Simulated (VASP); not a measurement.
TiIN: geometry relaxation (part 4 of 5)

Continued. System: TiIN (Pmmn, 6 atoms in the cell). Method: Kohn-Sham DFT of a periodic cell, PBEsol, VASP PAW PBE potentials, recommended, no spin polarisation (VASP 6.6.1); cutoff 600 eV, 6×5×3 k-mesh, fermi-dirac of 0.05 eV. The structure derives from an entry of the Crystallography Open Database. It belongs to a series of runs on one base structure; here: pressure_gpa = 30.

Geometry of the input (Å; fractional positions):
```
3.5150  0.0000  0.0000
0.0000  3.9410  0.0000
0.0000  0.0000  8.9550
I  0.0000  0.0000  0.6850
I  0.5000  0.5000  0.3150
Ti 0.5000  0.0000  0.9200
Ti 0.0000  0.5000  0.0800
N  0.0000  0.0000  0.0300
N  0.5000  0.5000  0.9700
```

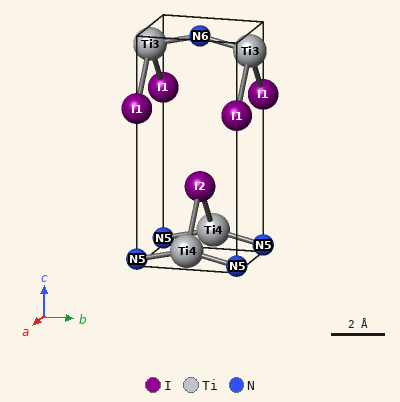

Figure 1. The starting structure (ball-and-stick view of the cell of the calculation, seen slightly off an axis; atoms are numbered from 1 in the order of the input).

### Parts of OUTCAR, continued
```
 k-point     1 :       0.0000    0.0000    0.0000
  band No.  band energies     occupation
      1     -42.6646      2.00000
      2     -41.6620      2.00000
      3     -20.5085      2.00000
      4     -19.7670      2.00000
      5     -19.3628      2.00000
      6     -18.6093      2.00000
      7     -18.4877      2.00000
      8     -18.1487      2.00000
      9      -4.0902      2.00000
     10      -3.5264      2.00000
     11      -1.6006      2.00000
     12      -1.5198      2.00000
     13       4.6720      2.00000
     14       6.4026      2.00000
     15       7.3980      2.00000
     16       7.8052      2.00000
     17       8.6121      2.00000
     18       8.8306      2.00000
     19      11.5482      2.00000
     20      12.1787      2.00000
     21      12.2282      2.00000
     22      12.5500      2.00000
     23      14.1889      2.00000
     24      14.4961      1.99995
     25      15.8510      0.00000
     26      17.6632      0.00000
     27      18.2408      0.00000
     28      18.3883      0.00000

 k-point     2 :       0.1667    0.0000    0.0000
  band No.  band energies     occupation
      1     -42.5783      2.00000
      2     -41.7060      2.00000
      3     -20.3679      2.00000
      4     -20.0637      2.00000
      5     -19.5308      2.00000
      6     -18.6138      2.00000
      7     -18.4791      2.00000
      8     -18.2813      2.00000
      9      -3.4418      2.00000
     10      -3.0223      2.00000
     11      -1.3765      2.00000
     12      -1.3256      2.00000
     13       5.2173      2.00000
     14       5.8117      2.00000
     15       7.5925      2.00000
     16       8.0599      2.00000
     17       8.6687      2.00000
     18       9.9963      2.00000
     19      10.0680      2.00000
     20      10.8454      2.00000
     21      12.4813      2.00000
     22      12.4932      2.00000
     23      12.5015      2.00000
     24      13.6452      2.00000
     25      15.5819      0.00003
     26      17.8506      0.00000
     27      18.2513      0.00000
     28      18.3087      0.00000

 k-point     3 :       0.3333    0.0000    0.0000
  band No.  band energies     occupation
      1     -42.3539      2.00000
      2     -41.8455      2.00000
      3     -20.4764      2.00000
      4     -20.0549      2.00000
      5     -19.9854      2.00000
      6     -18.9679      2.00000
      7     -18.3463      2.00000
      8     -18.3295      2.00000
      9      -2.3266      2.00000
     10      -2.0604      2.00000
     11      -1.0969      2.00000
     12      -0.2795      2.00000
     13       5.9185      2.00000
     14       6.6958      2.00000
     15       7.2648      2.00000
     16       8.1434      2.00000
     17       8.2759      2.00000
     18       8.3420      2.00000
     19       8.6213      2.00000
     20       9.1770      2.00000
     21      11.6425      2.00000
     22      11.8319      2.00000
     23      13.4875      2.00000
     24      14.7825      1.98407
     25      16.6776      0.00000
     26      16.9136      0.00000
     27      16.9826      0.00000
     28      17.8132      0.00000

 k-point     4 :       0.5000    0.0000    0.0000
  band No.  band energies     occupation
      1     -42.0784      2.00000
      2     -42.0784      2.00000
      3     -20.4984      2.00000
      4     -20.4984      2.00000
      5     -19.4697      2.00000
      6     -19.4697      2.00000
      7     -18.3009      2.00000
      8     -18.3009      2.00000
      9      -1.9482      2.00000
     10      -1.9482      2.00000
     11       0.1625      2.00000
     12       0.1625      2.00000
     13       5.5120      2.00000
     14       5.5120      2.00000
     15       7.5589      2.00000
     16       7.5589      2.00000
     17       8.1022      2.00000
     18       8.1022      2.00000
     19       9.8774      2.00000
     20       9.8774      2.00000
     21      10.6270      2.00000
     22      10.6270      2.00000
     23      14.8095      1.97281
     24      14.8095      1.97281
     25      16.5573      0.00000
     26      16.5573      0.00000
     27      17.6399      0.00000
     28      17.6399      0.00000

 k-point     5 :       0.0000    0.2000    0.0000
  band No.  band energies     occupation
      1     -42.5651      2.00000
      2     -41.7525      2.00000
      3     -20.6735      2.00000
      4     -19.7427      2.00000
      5     -19.6107      2.00000
      6     -18.4315      2.00000
      7     -18.3685      2.00000
      8     -18.2989      2.00000
      9      -3.4074      2.00000
     10      -2.7922      2.00000
     11      -1.1619      2.00000
     12      -0.9490      2.00000
     13       4.4056      2.00000
     14       5.7579      2.00000
     15       7.0884      2.00000
     16       7.6028      2.00000
     17       7.9462      2.00000
     18       8.8010      2.00000
     19       9.5866      2.00000
     20      10.5105      2.00000
     21      12.0964      2.00000
     22      12.6084      2.00000
     23      13.8991      2.00000
     24      14.3799      1.99999
     25      16.2669      0.00000
     26      16.4863      0.00000
     27      16.7559      0.00000
     28      17.9394      0.00000

 [... the levels of 18 k-points are left out ...]

 k-point    24 :       0.5000    0.4000    0.3333
  band No.  band energies     occupation
      1     -42.0462      2.00000
      2     -42.0462      2.00000
      3     -21.3305      2.00000
      4     -21.3305      2.00000
      5     -18.8971      2.00000
      6     -18.8971      2.00000
      7     -18.2973      2.00000
      8     -18.2973      2.00000
      9       0.7525      2.00000
     10       0.7525      2.00000
     11       1.6925      2.00000
     12       1.6925      2.00000
     13       5.0082      2.00000
     14       5.0082      2.00000
     15       6.5275      2.00000
     16       6.5275      2.00000
     17       7.2866      2.00000
     18       7.2866      2.00000
     19       8.7332      2.00000
     20       8.7332      2.00000
     21       9.9669      2.00000
     22       9.9669      2.00000
     23      10.4940      2.00000
     24      10.4940      2.00000
     25      15.5036      0.00014
     26      15.5036      0.00014
     27      16.6292      0.00000
     28      16.6292      0.00000

------------------------ aborting loop because EDIFF is reached ----------------------------------------

  FORCE on cell =-STRESS in cart. coord.  units (eV):
  Direction    XX          YY          ZZ          XY          YZ          ZX
  --------------------------------------------------------------------------------------
  -------------------------------------------------------------------------------------
  Total       99.6475090    104.6768041     67.2069510      0.0000000      0.0000000      0.0000000
  in kB     2380.0265901   2500.1485715   1605.2014966      0.0000000      0.0000000      0.0000000
  external PRESSURE =    1861.7922194 kB  Pullay stress =     300.0000000 kB

 VOLUME and BASIS-vectors are now :
 -----------------------------------------------------------------------------
  energy-cutoff  :      600.00
  volume of cell :       67.08
      direct lattice vectors                 reciprocal lattice vectors
     2.867261455  0.000000000  0.000000000     0.348764846  0.000000000  0.000000000
     0.000000000  3.145286246  0.000000000     0.000000000  0.317936086  0.000000000
     0.000000000  0.000000000  7.438198215     0.000000000  0.000000000  0.134441160

 POSITION                                       TOTAL-FORCE (eV/Angst)
 -----------------------------------------------------------------------------------
      0.00000      0.00000      5.07193         0.000000      0.000000     -9.312193
      1.43363      1.57264      2.36627         0.000000      0.000000      9.312193
      1.43363      0.00000      6.87846         0.000000      0.000000    -11.108572
      0.00000      1.57264      0.55974         0.000000      0.000000     11.108572
      0.00000      0.00000      0.23632         0.000000      0.000000      5.253988
      1.43363      1.57264      7.20188         0.000000      0.000000     -5.253988
 -----------------------------------------------------------------------------------
    total drift:                                0.000000     -0.000000      0.000000

  FREE ENERGIE OF THE ION-ELECTRON SYSTEM (eV)
  ---------------------------------------------------
  free  energy   TOTEN  =       -21.2129106599 eV

  energy  without entropy=      -21.1984362744  energy(sigma->0) =      -21.20567347

  enthalpy is  TOTEN    =        -8.6524406171 eV   P V=       12.5604700428

--------------------------------------- Ionic step        3  -------------------------------------------

 number of electron      48.0000003 magnetization

------------------------ aborting loop because EDIFF is reached ----------------------------------------

  FORCE on cell =-STRESS in cart. coord.  units (eV):
  Direction    XX          YY          ZZ          XY          YZ          ZX
  --------------------------------------------------------------------------------------
  -------------------------------------------------------------------------------------
  Total       18.0487206     15.0813930     14.4226774      0.0000000      0.0000000      0.0000000
  in kB      274.3113086    229.2127367    219.2013272      0.0000000      0.0000000      0.0000000
  external PRESSURE =     -59.0915425 kB  Pullay stress =     300.0000000 kB

 VOLUME and BASIS-vectors are now :
 -----------------------------------------------------------------------------
  energy-cutoff  :      600.00
  volume of cell :      105.42
      direct lattice vectors                 reciprocal lattice vectors
     3.330323373  0.000000000  0.000000000     0.300271141  0.000000000  0.000000000
     0.000000000  3.714134187  0.000000000     0.000000000  0.269241753  0.000000000
     0.000000000  0.000000000  8.522544900     0.000000000  0.000000000  0.117335844

 POSITION                                       TOTAL-FORCE (eV/Angst)
 -----------------------------------------------------------------------------------
      0.00000      0.00000      5.83423         0.000000      0.000000     -2.183781
      1.66516      1.85707      2.68831         0.000000      0.000000      2.183781
      1.66516      0.00000      7.84638         0.000000      0.000000     -0.462660
      0.00000      1.85707      0.67617         0.000000      0.000000      0.462660
      0.00000      0.00000      0.25778         0.000000      0.000000      1.223830
      1.66516      1.85707      8.26477         0.000000      0.000000     -1.223830
 -----------------------------------------------------------------------------------
    total drift:                               -0.000000      0.000000      0.000000

  FREE ENERGIE OF THE ION-ELECTRON SYSTEM (eV)
  ---------------------------------------------------
  free  energy   TOTEN  =       -43.5698004466 eV

  energy  without entropy=      -43.5672922712  energy(sigma->0) =      -43.56854636

  enthalpy is  TOTEN    =       -23.8308541343 eV   P V=       19.7389463123

[... ionic steps 4 to 32 ...]

--------------------------------------- Ionic step       33  -------------------------------------------

 number of electron      47.9999999 magnetization

------------------------ aborting loop because EDIFF is reached ----------------------------------------

  FORCE on cell =-STRESS in cart. coord.  units (eV):
  Direction    XX          YY          ZZ          XY          YZ          ZX
  --------------------------------------------------------------------------------------
  -------------------------------------------------------------------------------------
  Total       17.0127500     17.0077394     17.0237268      0.0000000      0.0000000      0.0000000
  in kB      299.8921701    299.8038458    300.0856636      0.0000000      0.0000000      0.0000000
  external PRESSURE =      -0.0727735 kB  Pullay stress =     300.0000000 kB

 VOLUME and BASIS-vectors are now :
 -----------------------------------------------------------------------------
  energy-cutoff  :      600.00
  volume of cell :       90.89
      direct lattice vectors                 reciprocal lattice vectors
     3.268118907  0.000000000  0.000000000     0.305986419  0.000000000  0.000000000
     0.000000000  3.824548363  0.000000000     0.000000000  0.261468781  0.000000000
     0.000000000  0.000000000  7.271800709     0.000000000  0.000000000  0.137517520

 POSITION                                       TOTAL-FORCE (eV/Angst)
 -----------------------------------------------------------------------------------
      0.00000      0.00000      4.62413         0.000000      0.000000      0.003594
      1.63406      1.91227      2.64767         0.000000      0.000000     -0.003594
      1.63406      0.00000      6.66041         0.000000      0.000000      0.000394
      0.00000      1.91227      0.61140         0.000000      0.000000     -0.000394
      0.00000      0.00000      0.48160         0.000000      0.000000     -0.007480
      1.63406      1.91227      6.79020         0.000000      0.000000      0.007480
 -----------------------------------------------------------------------------------
    total drift:                                0.000000     -0.000000      0.000000

  FREE ENERGIE OF THE ION-ELECTRON SYSTEM (eV)
  ---------------------------------------------------
  free  energy   TOTEN  =       -42.7734820028 eV

  energy  without entropy=      -42.7716491559  energy(sigma->0) =      -42.77256558

  enthalpy is  TOTEN    =       -25.7546148982 eV   P V=       17.0188671046

--------------------------------------- Ionic step       34  -------------------------------------------

 number of electron      47.9999999 magnetization

------------------------ aborting loop because EDIFF is reached ----------------------------------------

  FORCE on cell =-STRESS in cart. coord.  units (eV):
  Direction    XX          YY          ZZ          XY          YZ          ZX
  --------------------------------------------------------------------------------------
  -------------------------------------------------------------------------------------
  Total       17.0107677     17.0091651     17.0155321      0.0000000      0.0000000      0.0000000
  in kB      299.8901067    299.8618530    299.9741003      0.0000000      0.0000000      0.0000000
  external PRESSURE =      -0.0913133 kB  Pullay stress =     300.0000000 kB

 VOLUME and BASIS-vectors are now :
 -----------------------------------------------------------------------------
  energy-cutoff  :      600.00
  volume of cell :       90.88
      direct lattice vectors                 reciprocal lattice vectors
     3.267937689  0.000000000  0.000000000     0.306003387  0.000000000  0.000000000
     0.000000000  3.824582221  0.000000000     0.000000000  0.261466467  0.000000000
     0.000000000  0.000000000  7.271342289     0.000000000  0.000000000  0.137526190

 POSITION                                       TOTAL-FORCE (eV/Angst)
 -----------------------------------------------------------------------------------
      0.00000      0.00000      4.62386         0.000000      0.000000      0.002390
      1.63397      1.91229      2.64748         0.000000      0.000000     -0.002390
      1.63397      0.00000      6.66011         0.000000      0.000000     -0.001998
      0.00000      1.91229      0.61123         0.000000      0.000000      0.001998
      0.00000      0.00000      0.48158         0.000000      0.000000     -0.005083
      1.63397      1.91229      6.78976         0.000000      0.000000      0.005083
 -----------------------------------------------------------------------------------
    total drift:                                0.000000     -0.000000      0.000000

  FREE ENERGIE OF THE ION-ELECTRON SYSTEM (eV)
  ---------------------------------------------------
  free  energy   TOTEN  =       -42.7716166471 eV

  energy  without entropy=      -42.7697842105  energy(sigma->0) =      -42.77070043

  enthalpy is  TOTEN    =       -25.7546154217 eV   P V=       17.0170012253

--------------------------------------- Ionic step       35  -------------------------------------------

 number of electron      47.9999999 magnetization
```

Cost: the PBEsol cell relaxation behind this (6 atoms in its input) took 20 min on one MPI rank of Intel Xeon Platinum 8488C (Sapphire Rapids). Launch command: `mpirun -np 1 vasp_std > vasp.out`. The host was shared with other jobs.
